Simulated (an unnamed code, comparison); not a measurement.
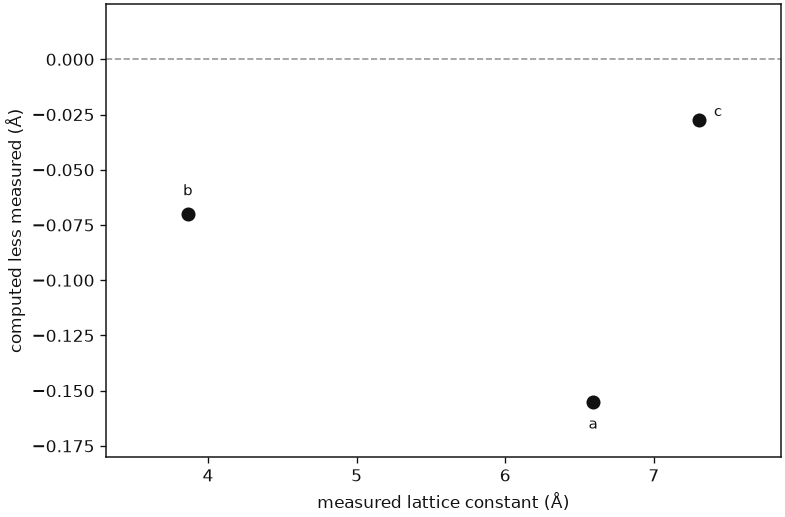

The picture above shows the comparison of calculated and measured values of the lattice constant for CuMnAs (orthorhombic), space group Pnma (No. 62). The deviations are plotted against the measured values.

Computed with the unnamed code: density functional and related methods for the ideal system with static nuclei, beside a published experiment.

- method: PBE
- wave cutoff: 420 eV
- k mesh: 6x10x6

The measurement: bulk crystal.

Q: How well does the calculation follow the measurement?

A: The mean deviation, computed less measured, is −0.084 Å and the mean absolute deviation 0.084 Å; every computed value is too low.

Q: Which value is missed most?

A: The largest miss is that of a: 6.436 computed against 6.591 Å measured.

Keep in mind: measured value quoted from an earlier experiment; about the measurement of a: literature value quoted in a comparison table; same axis of the same Pnma cell, with matching setting; measured value is from the literature, temperature not given; about the measurement of b: literature value quoted in a comparison table; same short axis of the same Pnma cell, with matching setting; measured value is from the literature, temperature not given; about the measurement of c: literature value quoted in a comparison table; same long axis of the same Pnma cell, with matching setting; measured value is from the literature, temperature not given.

Notes kept with the whole set of runs made for this paper; some concern runs or levels that aren't shown here:
- the PBE run may lie on a higher electronic state than the lowest, so its differences and fits are less sure
- the r2SCAN run may lie on a higher electronic state than the lowest, so its differences and fits are less sure
- Runs in an order other than the parallel one start from the cell relaxed with parallel moments.
- Several PBE runs start on purpose from the saved state of the run before and warn of a different spin seed; their moments stay within 0.005 μB of the ground state's.
- Several r2SCAN runs start on purpose from the saved state of the run before and warn of a different spin seed; their moments stay within 0.005 μB of the ground state's.
- the start cell is a database cell that was itself relaxed by computation, not a measured one; it is no yardstick for the cells computed here.

Wall time of the runs with 12 atoms in the input, where recorded: PBE cell relaxation, 5.6 min on 8 threads of AMD EPYC 9R14 (Zen 4); r2SCAN cell relaxation, 12 min on 8 threads of Intel Xeon Platinum 8259CL (Skylake/Cascade Lake). Launch command: `dft run input.yaml --threads 8 --pin off --max-ram 22528MiB --backend cpu --events-out ev --progress --plain --runs-dir out`. The times give a sense of scale, and aren't a controlled comparison. The hosts were shared, so the times are rough. The unnamed code was a development build.
